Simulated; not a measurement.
Ti9SiO20 (cell with a defect)

```
Si Ti O
1.0
    -1.89960   -5.69880    4.84887
    -5.69880    1.89960   -4.84887
     5.69880   -1.89960   -4.84887
Si Ti O
1 9 20
Direct
  0.40000 0.80000 0.60000
  0.97849 0.99478 0.98547
  0.20931 0.41453 0.79302
  0.82151 0.60698 0.21629
  0.59069 0.18371 0.40522
  0.49628 0.24988 0.75413
  0.10425 0.44640 0.15012
  0.30372 0.85785 0.95360
  0.90000 0.05000 0.35000
  0.69575 0.64587 0.54215
  0.49545 0.01879 0.53377
  0.10363 0.25058 0.95004
  0.30455 0.63832 0.72334
  0.90000 0.84517 0.14517
  0.69637 0.44640 0.34695
  0.40000 0.61372 0.41372
  0.98687 0.79477 0.78883
  0.19971 0.18677 0.59316
  0.81313 0.40196 0.00790
  0.60029 0.99345 0.18706
  0.50055 0.44996 0.95360
  0.11498 0.67666 0.38121
  0.29945 0.05305 0.14942
  0.90000 0.25483 0.55483
  0.68502 0.86623 0.76168
  0.40000 0.98628 0.78628
  0.00639 0.21294 0.21323
  0.20594 0.61117 0.99804
  0.79361 0.80684 0.40655
  0.59406 0.39210 0.60523
```

Computed without spin polarisation.

These are results of DFT PBE, scalar-relativistic, plane waves, PAW, not measurements.

In a PAW calculation such maps are meaningful between the atoms, not at the nuclei.

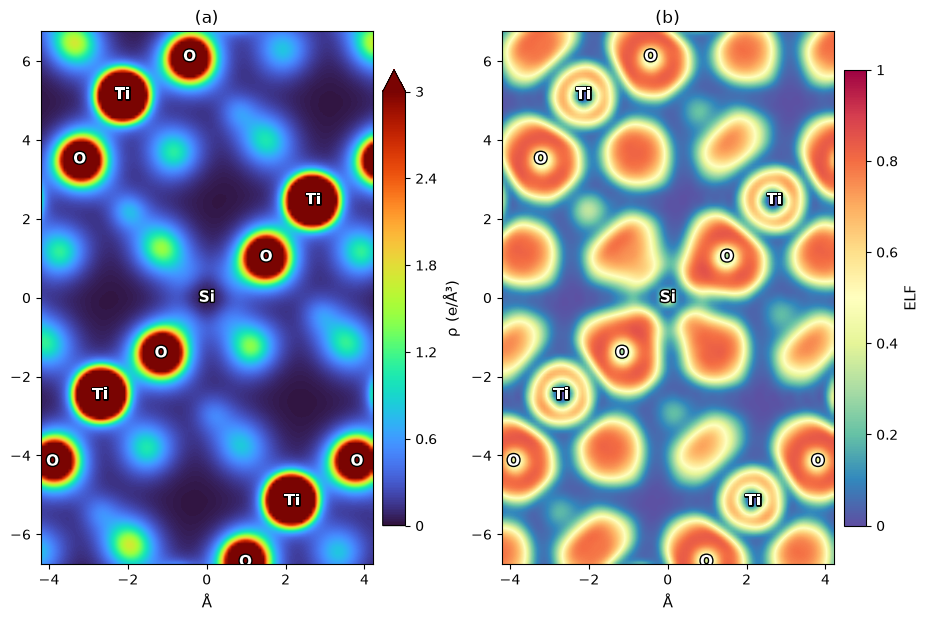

Figure 1. (a) valence charge density (pseudo); (b) ELF on the (101) plane of the calculation cell.

Question: What does the map show?

Answer:
- Atoms in the plane: Si, Ti and O.
- Atoms just off the plane (Ti, 0.8 Å away and O, 0.6 Å away) can leave unmarked features too.
- Si–O (1.83 Å): ρ at the midpoint is about 0.81 e/Å³; the ELF peaks at about 0.85 between the atoms.
- Ti–O (1.88 Å): the density is about 0.86 e/Å³ at the midpoint; the ELF peaks at about 0.80 in the valence shell of O, 0.6 Å from its nucleus, and is about 0.25 at the midpoint; no shared electron pair shows on this line.
- Ti–O (1.96 Å): the density is about 0.71 e/Å³ at the midpoint; the ELF peaks at about 0.85 in the valence shell of O, 0.6 Å from its nucleus, and is about 0.20 at the midpoint (no localised pair shows between them).
- Ti–O (2.09 Å): ρ at the midpoint is about 0.51 e/Å³; the ELF peaks at about 0.85 in the valence shell of O, 0.6 Å from its nucleus, and is about 0.15 at the midpoint: no localised pair shows between them.
- Between the atoms the lowest density in this plane is 0.02 e/Å³.
- The features right at Ti lie inside the PAW spheres, where the map follows smoothed inner orbitals and isn't to be read closely.

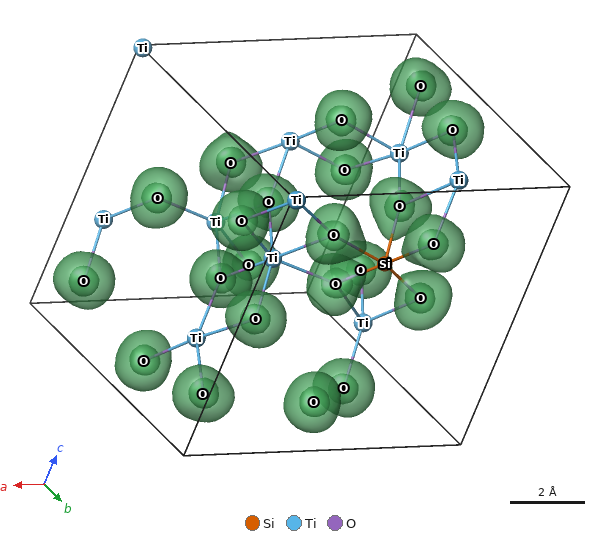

Figure 2. Isosurface of the electron localisation function at 0.75 (green), seen at an oblique angle. Only the valence region is drawn (cores and ρ < 0.01 e/Å³ removed). Sticks mark near contacts.

Question: What do the ELF domains correspond to?

Answer: The ELF exceeds this value in six regions on O in which the atom's valence shell and bonds are merged and 14 regions wrapped around O (the valence shell of each), counted in one cell of 30 atoms. Regions shared between cells count once. Profiles from the grid: Si–O (1.81 Å): the ELF peaks at about 0.85 between the atoms.

Question: Does the calculation give a band gap?

Answer: It is gapped, with a Kohn–Sham gap of 2.3 eV at the computed k-points, an upper bound to the gap of this method.

Run time: the PBE relaxation behind this (30 atoms in its input) needed 35 s (wall time) on 8 threads of Arm Neoverse V2, with a peak memory of 1.1 GiB. Launch command: `dft run input.yaml --threads 8 --pin off --max-ram 16384MiB --backend cpu --events-out ev --progress --plain --runs-dir out`. The host was shared, so the time is rough. The program was a development build.
